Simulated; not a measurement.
## Run report: Pt$_{18}$Te$_{24}$H, single-point calculation (part 2 of 2)

Pt$_{18}$Te$_{24}$H (defect cell, 43 atoms in the cell); DFT PBE, scalar-relativistic, plane waves, PAW, spin-polarised; cutoff 420 eV, 2×1×1 k-mesh, Gaussian smearing of 0.05 eV, collinear spins. The structure derives from an entry of the Crystallography Open Database.

Output, continued:
```
  k-point 0 ↑: bands = ["-84.6774", "-84.6774", "-84.6689", "-84.6686", "-84.6025", "-84.5902", "-84.5808", "-84.0934", "-84.0821", "-84.0808", ... 216 levels left out ..., "8.3413", "8.5171", "8.5202", "8.5380", "8.5474", "8.6039", "8.6568", "8.6589", "8.7568", "8.7647", "8.8236", "8.8617", "8.8625", "8.8770", "8.8858", "8.9311", "8.9369", "8.9595", "9.0266", "9.0533", "9.1797", "9.2718", "9.2868", "9.2985", "9.3157", "9.3236", "9.4091", "9.4328", "9.4742",
      "9.5224", "9.5334", "9.5389", "9.5666", "9.6323", "9.6837", "9.7330", "9.7770", "9.8733", "9.8904", "9.9773", "9.9988", "10.0145", "10.1123", "10.1713", "10.2037", "10.3087", "10.3283", "10.3357", "10.3431", "10.3534", "10.4133", "10.4198", "10.4723", "10.6662", "10.6869", "10.6969", "10.6993", "10.7263", "10.7510", "10.8062", "10.8461", "10.8546", "10.9523", "10.9738", "10.9928", "11.0430", "11.0659", "11.0757", "11.1299",
      "11.1475", "11.1710", "11.2345", "11.2459", "11.2530", "11.2787", "11.3614", "11.3880", "11.4678", "11.4770", "11.5535", "11.6303", "11.6714", "11.6810", "11.7247", "11.7318", "11.7759", "11.8097", "11.8818", "11.9237", "11.9395", "12.0758", "12.0929", "12.1110", "12.1868", "12.2741", "12.2980", "12.3112", "12.3329", "12.3418", "12.4086", "12.4176", "12.4470", "12.4626", "12.4793", "12.5331", "12.5527", "12.6274", "12.6290", "12.6455",
      "12.6861", "12.6891", "12.7323", "12.9663", "12.9843", "13.0438", "13.2980", "13.3501", "13.3946", "13.4043", "13.4812", "13.4828", "13.7873", "13.8146", "14.1310", "14.1366", "14.1550", "14.1807", "14.2914", "14.4418", "14.5458", "14.9027", "14.9083", "14.9755", "14.9804", "15.1232", "15.1376", "15.1967", "15.5017", "15.5734", "15.6288", "15.6712", "15.7018", "15.7384", "16.3407", "16.3956", "16.4003", "16.4266", "16.5218", "16.5418",
      "16.6089", "16.6814", "16.7078", "16.9492", "16.9581", "17.1528", "17.4095", "17.4624", "17.5010", "17.5326", "17.6280", "17.8799", "18.0347", "18.0865", "18.8619", "18.8795", "18.9589", "19.0271", "19.0489", "19.0856", "19.1013", "19.1787", "19.3411", "19.6175", "19.8890", "20.1282", "20.2472", "20.2783", "20.2956", "20.3010", "20.3375", "20.3658", "20.4139", "20.4873", "20.5906", "20.6972", "20.7223", "20.8191", "20.8285", "21.0597",
      "21.3235", "21.3381", "21.3694", "21.3737", "21.4162", "21.4279", "21.4744", "21.5185", "21.6541", "21.6852", "21.8205"]
  k-point 1 ↑: bands = ["-84.6774", "-84.6774", "-84.6689", "-84.6686", "-84.6025", "-84.5902", "-84.5808", "-84.0935", "-84.0820", "-84.0807", ... 216 levels left out ..., "8.2189", "8.3938", "8.4775", "8.4803", "8.4840", "8.5011", "8.5066", "8.5225", "8.6247", "8.7002", "8.7300", "8.7318", "8.9939", "9.0284", "9.0405", "9.1688", "9.1734", "9.1878", "9.2222", "9.2263", "9.2417", "9.2432", "9.3125", "9.3278", "9.3478", "9.3570", "9.3948", "9.5349", "9.5704",
      "9.6484", "9.6705", "9.6789", "9.7202", "9.9295", "9.9428", "9.9501", "9.9771", "10.0203", "10.0544", "10.0870", "10.1601", "10.1789", "10.2116", "10.2309", "10.2492", "10.2875", "10.2928", "10.3312", "10.3331", "10.3501", "10.3848", "10.4817", "10.4917", "10.5499", "10.5641", "10.5704", "10.5957", "10.6559", "10.6968", "10.7019", "10.7328", "10.7524", "10.8150", "10.8904", "11.0324", "11.0528", "11.0544", "11.1078", "11.1361",
      "11.1546", "11.1578", "11.1759", "11.1870", "11.2264", "11.2848", "11.5630", "11.5710", "11.5847", "11.6792", "11.6969", "11.7004", "11.7040", "11.7580", "11.7743", "11.7894", "11.8220", "11.8946", "11.9561", "11.9661", "11.9915", "12.0090", "12.0172", "12.1176", "12.1808", "12.1820", "12.3416", "12.3925", "12.4041", "12.4443", "12.4636", "12.4931", "12.4943", "12.5800", "12.5981", "12.6338", "12.6392", "12.6743", "12.6939", "12.7037",
      "12.7093", "12.7507", "12.7805", "12.7895", "12.7991", "12.8012", "12.8310", "13.1488", "13.1577", "13.3747", "13.4398", "13.4569", "13.4951", "13.5113", "13.5240", "14.0142", "14.0301", "14.1959", "14.2072", "14.5686", "14.6416", "14.6571", "14.6695", "14.8239", "14.8910", "15.4673", "15.4810", "15.4882", "15.5322", "15.7662", "15.7721", "15.8242", "15.8272", "15.9537", "15.9810", "15.9953", "16.0147", "16.0471", "16.0515", "16.0719",
      "16.0827", "16.2025", "16.2368", "16.8517", "17.2315", "17.2456", "17.3829", "17.4575", "17.4810", "17.5026", "18.4675", "18.4780", "18.5016", "18.5106", "18.6439", "18.6722", "18.8460", "18.9121", "19.0414", "19.0508", "19.1206", "19.1616", "19.3825", "19.3889", "19.4525", "19.4572", "19.5243", "19.5322", "19.5522", "19.5689", "19.6099", "19.9904", "19.9941", "20.5028", "20.6530", "20.7115", "20.7298", "21.0015", "21.0665", "21.1142",
      "21.1284", "21.1587", "21.1712", "21.1846", "21.1970", "21.2635", "21.2957", "21.3185", "21.3202", "21.4306", "21.6147"]
  k-point 0 ↓: bands = ["-84.6774", "-84.6774", "-84.6689", "-84.6686", "-84.6025", "-84.5902", "-84.5808", "-84.0934", "-84.0821", "-84.0808", ... 216 levels left out ..., "8.3413", "8.5171", "8.5202", "8.5380", "8.5474", "8.6039", "8.6568", "8.6589", "8.7568", "8.7647", "8.8236", "8.8617", "8.8625", "8.8770", "8.8858", "8.9311", "8.9369", "8.9595", "9.0266", "9.0533", "9.1797", "9.2718", "9.2868", "9.2985", "9.3157", "9.3236", "9.4091", "9.4328", "9.4742",
      "9.5224", "9.5334", "9.5389", "9.5666", "9.6323", "9.6837", "9.7330", "9.7770", "9.8733", "9.8904", "9.9773", "9.9988", "10.0145", "10.1123", "10.1713", "10.2037", "10.3087", "10.3283", "10.3357", "10.3431", "10.3534", "10.4133", "10.4198", "10.4723", "10.6662", "10.6869", "10.6969", "10.6993", "10.7263", "10.7510", "10.8062", "10.8461", "10.8546", "10.9523", "10.9738", "10.9928", "11.0430", "11.0659", "11.0757", "11.1299",
      "11.1475", "11.1710", "11.2345", "11.2459", "11.2530", "11.2787", "11.3614", "11.3880", "11.4678", "11.4770", "11.5535", "11.6303", "11.6714", "11.6810", "11.7247", "11.7318", "11.7759", "11.8097", "11.8818", "11.9237", "11.9395", "12.0758", "12.0929", "12.1110", "12.1868", "12.2741", "12.2980", "12.3112", "12.3329", "12.3418", "12.4086", "12.4176", "12.4470", "12.4626", "12.4793", "12.5331", "12.5527", "12.6274", "12.6290", "12.6455",
      "12.6861", "12.6891", "12.7323", "12.9663", "12.9843", "13.0438", "13.2980", "13.3501", "13.3946", "13.4043", "13.4812", "13.4828", "13.7873", "13.8146", "14.1310", "14.1366", "14.1550", "14.1807", "14.2914", "14.4418", "14.5458", "14.9027", "14.9083", "14.9755", "14.9804", "15.1232", "15.1376", "15.1967", "15.5017", "15.5734", "15.6288", "15.6712", "15.7018", "15.7384", "16.3407", "16.3956", "16.4003", "16.4266", "16.5218", "16.5418",
      "16.6089", "16.6814", "16.7078", "16.9492", "16.9581", "17.1528", "17.4095", "17.4624", "17.5010", "17.5326", "17.6280", "17.8799", "18.0347", "18.0865", "18.8619", "18.8795", "18.9589", "19.0271", "19.0489", "19.0856", "19.1013", "19.1787", "19.3411", "19.6175", "19.8890", "20.1282", "20.2472", "20.2783", "20.2956", "20.3010", "20.3375", "20.3658", "20.4139", "20.4873", "20.5906", "20.6972", "20.7223", "20.8191", "20.8285", "21.0597",
      "21.3235", "21.3381", "21.3694", "21.3737", "21.4162", "21.4279", "21.4744", "21.5185", "21.6541", "21.6852", "21.8205"]
  k-point 1 ↓: bands = ["-84.6774", "-84.6774", "-84.6689", "-84.6686", "-84.6025", "-84.5902", "-84.5808", "-84.0934", "-84.0820", "-84.0807", ... 216 levels left out ..., "8.2189", "8.3938", "8.4775", "8.4803", "8.4840", "8.5011", "8.5066", "8.5225", "8.6247", "8.7002", "8.7300", "8.7318", "8.9939", "9.0284", "9.0405", "9.1688", "9.1734", "9.1878", "9.2222", "9.2263", "9.2417", "9.2432", "9.3125", "9.3278", "9.3478", "9.3570", "9.3948", "9.5349", "9.5704",
      "9.6484", "9.6705", "9.6789", "9.7202", "9.9295", "9.9428", "9.9501", "9.9771", "10.0203", "10.0544", "10.0870", "10.1601", "10.1789", "10.2116", "10.2309", "10.2492", "10.2875", "10.2928", "10.3312", "10.3331", "10.3501", "10.3848", "10.4817", "10.4917", "10.5499", "10.5641", "10.5704", "10.5957", "10.6559", "10.6968", "10.7019", "10.7328", "10.7524", "10.8150", "10.8904", "11.0324", "11.0528", "11.0544", "11.1078", "11.1361",
      "11.1546", "11.1578", "11.1759", "11.1870", "11.2264", "11.2848", "11.5630", "11.5710", "11.5847", "11.6792", "11.6969", "11.7004", "11.7040", "11.7580", "11.7743", "11.7894", "11.8220", "11.8946", "11.9561", "11.9661", "11.9915", "12.0090", "12.0172", "12.1176", "12.1808", "12.1820", "12.3416", "12.3925", "12.4041", "12.4443", "12.4636", "12.4931", "12.4943", "12.5800", "12.5981", "12.6338", "12.6392", "12.6743", "12.6939", "12.7037",
      "12.7093", "12.7507", "12.7805", "12.7895", "12.7991", "12.8012", "12.8310", "13.1488", "13.1577", "13.3747", "13.4398", "13.4569", "13.4951", "13.5113", "13.5240", "14.0142", "14.0301", "14.1959", "14.2072", "14.5686", "14.6416", "14.6571", "14.6695", "14.8239", "14.8910", "15.4673", "15.4810", "15.4882", "15.5322", "15.7662", "15.7721", "15.8242", "15.8272", "15.9537", "15.9810", "15.9953", "16.0147", "16.0471", "16.0515", "16.0719",
      "16.0827", "16.2025", "16.2368", "16.8517", "17.2315", "17.2456", "17.3829", "17.4575", "17.4810", "17.5026", "18.4675", "18.4780", "18.5016", "18.5106", "18.6439", "18.6722", "18.8460", "18.9121", "19.0414", "19.0508", "19.1206", "19.1616", "19.3825", "19.3889", "19.4525", "19.4572", "19.5243", "19.5322", "19.5522", "19.5689", "19.6099", "19.9904", "19.9941", "20.5028", "20.6530", "20.7115", "20.7298", "21.0015", "21.0665", "21.1142",
      "21.1284", "21.1587", "21.1712", "21.1846", "21.1970", "21.2635", "21.2957", "21.3185", "21.3202", "21.4306", "21.6147"]
--- Löwdin populations: 43 sites ---
  site symbol       q [e]    m [muB]
     0     Te     15.9511    -0.0000
     1     Te     15.9084     0.0000
     2     Te     15.9219     0.0000
     3     Te     15.9092    -0.0000
     4     Te     15.9217    -0.0000
     5     Te     15.9486    -0.0000
     6     Te     15.9316    -0.0000
     7     Te     15.9139     0.0000
     8     Te     15.9281     0.0000
     9     Te     15.9142    -0.0000
    10     Te     15.9285    -0.0000
    11     Te     15.8874     0.0000
    12     Te     15.9687    -0.0000
    13     Te     15.9654    -0.0000
    14     Te     15.9815     0.0000
    15     Te     15.9653    -0.0000
    16     Te     15.9827     0.0000
    17     Te     15.9737     0.0000
    18     Te     15.9641    -0.0000
    19     Te     15.9634     0.0000
    20     Te     15.9645    -0.0000
    21     Te     15.9636    -0.0000
    22     Te     15.9640    -0.0000
    23     Te     15.9661     0.0000
    24     Pt     17.7868    -0.0000
    25     Pt     17.7717    -0.0000
    26     Pt     17.7737    -0.0000
    27     Pt     17.7718    -0.0000
    28     Pt     17.7736    -0.0000
    29     Pt     17.7880    -0.0000
    30     Pt     17.8913     0.0000
    31     Pt     17.8859    -0.0000
    32     Pt     17.8861     0.0000
    33     Pt     17.8864    -0.0000
    34     Pt     17.8860     0.0000
    35     Pt     17.8798     0.0000
    36     Pt     17.8825    -0.0000
    37     Pt     17.8780    -0.0000
    38     Pt     17.8845    -0.0000
    39     Pt     17.8778     0.0000
    40     Pt     17.8849    -0.0000
    41     Pt     17.7888     0.0000
    42      H      1.0429    -0.0000
  spilling = 0.005772 (of n_electrons = 709.000000)
--- Bader charges: 43 sites ---
  site symbol  charge [e]  shift [e]    m [muB]
     0     Te      0.3342     0.0012     0.0000
     1     Te      0.3728     0.0013     0.0000
     2     Te      0.3581     0.0013     0.0000
     3     Te      0.3716     0.0013     0.0000
     4     Te      0.3572     0.0012     0.0000
     5     Te      0.3321     0.0010     0.0000
     6     Te      0.3518     0.0013     0.0000
     7     Te      0.3723     0.0013     0.0000
     8     Te      0.3685     0.0012     0.0000
     9     Te      0.3727     0.0013     0.0000
    10     Te      0.3693     0.0012     0.0000
    11     Te      0.3751     0.0010     0.0000
    12     Te      0.2558     0.0004     0.0000
    13     Te      0.2516     0.0004     0.0000
    14     Te      0.2449     0.0005     0.0000
    15     Te      0.2517     0.0004     0.0000
    16     Te      0.2439     0.0004     0.0000
    17     Te      0.2508     0.0004     0.0000
    18     Te      0.2540     0.0004     0.0000
    19     Te      0.2560     0.0005     0.0000
    20     Te      0.2551     0.0004     0.0000
    21     Te      0.2559     0.0005     0.0000
    22     Te      0.2556     0.0004     0.0000
    23     Te      0.2551     0.0004     0.0000
    24     Pt     -0.4894     0.0008     0.0000
    25     Pt     -0.4852     0.0009     0.0000
    26     Pt     -0.4857     0.0009     0.0000
    27     Pt     -0.4854     0.0009     0.0000
    28     Pt     -0.4856     0.0009     0.0000
    29     Pt     -0.4906     0.0007     0.0000
    30     Pt     -0.3739     0.0013     0.0000
    31     Pt     -0.3756     0.0013     0.0000
    32     Pt     -0.3722     0.0012     0.0000
    33     Pt     -0.3759     0.0013     0.0000
    34     Pt     -0.3720     0.0012     0.0000
    35     Pt     -0.3686     0.0012     0.0000
    36     Pt     -0.3690     0.0014     0.0000
    37     Pt     -0.3767     0.0014     0.0000
    38     Pt     -0.3791     0.0015     0.0000
    39     Pt     -0.3761     0.0014     0.0000
    40     Pt     -0.3789     0.0015     0.0000
    41     Pt     -0.3203     0.0036     0.0000
    42      H     -0.0059     0.0035     0.0000
  estimated error of the sums over rays = 4.7e-4 e
```

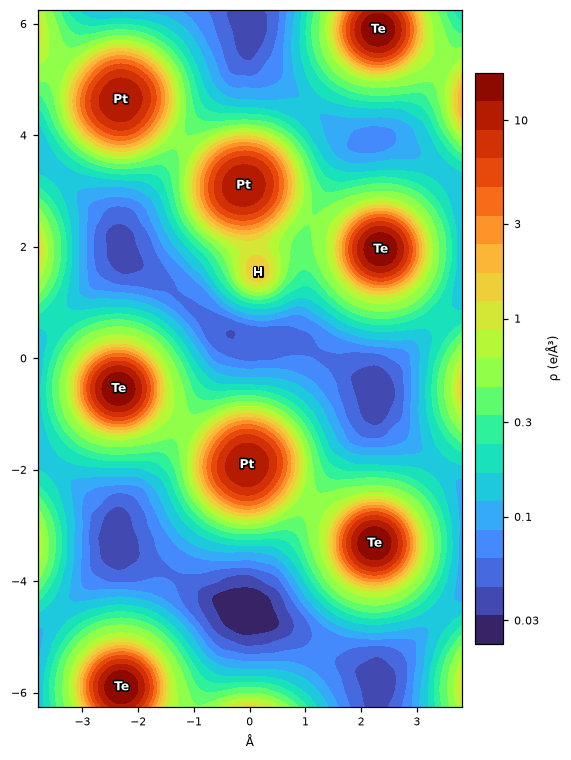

*Valence electron density on the (010) plane of the calculation cell.*

The section cuts through Te, Pt and H sites. Pt–H (1.59 Å): ρ at the midpoint is about 2.3 e/Å³, with its minimum of 1.1 e/Å³ about 1.1 Å from Pt. Te–Pt (2.68 Å): ρ is about 0.5 e/Å³ halfway. Te–Pt (2.71 Å): ρ is about 0.45 e/Å³ halfway. Away from the nuclei the density in this plane falls to 0.02 e/Å³ at its lowest. In a PAW calculation such maps are meaningful between the atoms, not at the nuclei.

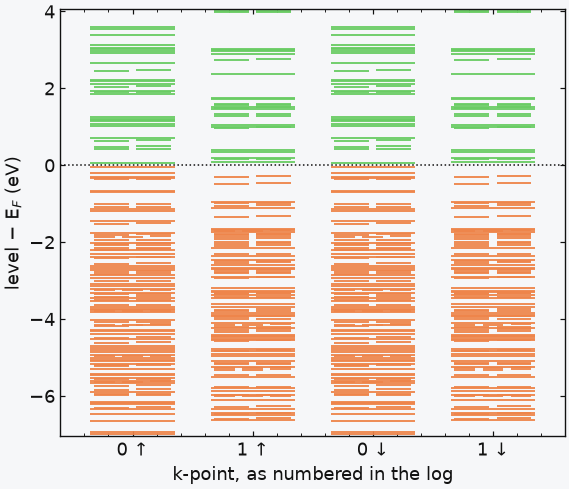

*Kohn–Sham levels near the Fermi level (dotted) at the few k-points that the log prints; levels within 0.02 eV of each other stand side by side.*

The system is metallic on the full mesh.

The run behind this (43 atoms in its input) took 92 s of wall time on 8 threads of Arm Neoverse V2, with a peak memory of 5.9 GiB. Launch command: `dft run input.yaml --threads 8 --pin off --max-ram 16384MiB --backend cpu --events-out ev --progress --plain --runs-dir out`. The host was shared, so the time is rough. The program was a development build.
